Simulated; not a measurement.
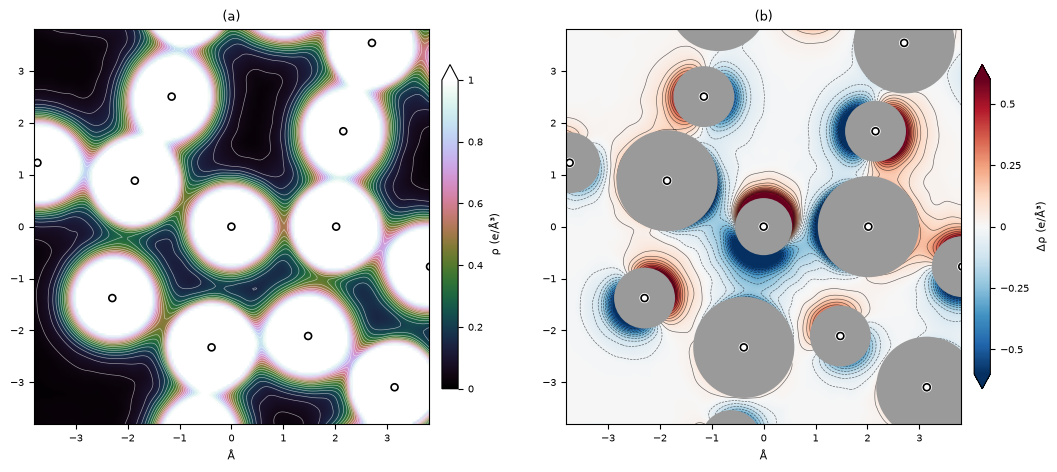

A point defect in TiO2, in a 48-site supercell (relaxed): (a) valence pseudo-density and (b) its difference from the perfect crystal, on a plane through the defect site (centre) and two of its neighbours; periodic copies of the defect may show near the edges. Circles mark nuclei; grey discs cover the cores in (b).

Host space group C2/m; k mesh 2×2×1, Gaussian smearing of 0.05 eV; spin-polarised. The host cell comes from a database of computed structures, not from a measurement. Periodic copies of the defect are only 7.5 Å apart, so its states may overlap. The defect started at one place with small seeded moments; other sites and spin states weren't tried.

Level of theory: DFT PBE, scalar-relativistic, plane waves, PAW.

Which defect is it: F on an oxygen site, interstitial H or an oxygen vacancy?

Answer. F on an oxygen site: the site holds an atom whose density differs from that of its host twins. Counted by group (filled d shells left out), the cell holds 1 valence electron more than the perfect one, and no moment. The electron count is odd, yet no moment remains: both spins share partly filled bands (by smearing, or filled at some k-points only), which isn't shown to be the ground state.

Run times: 3.4 min (neutral defect) and 15 s (perfect supercell), on 4 threads of Arm Neoverse V1, with other jobs on the host.
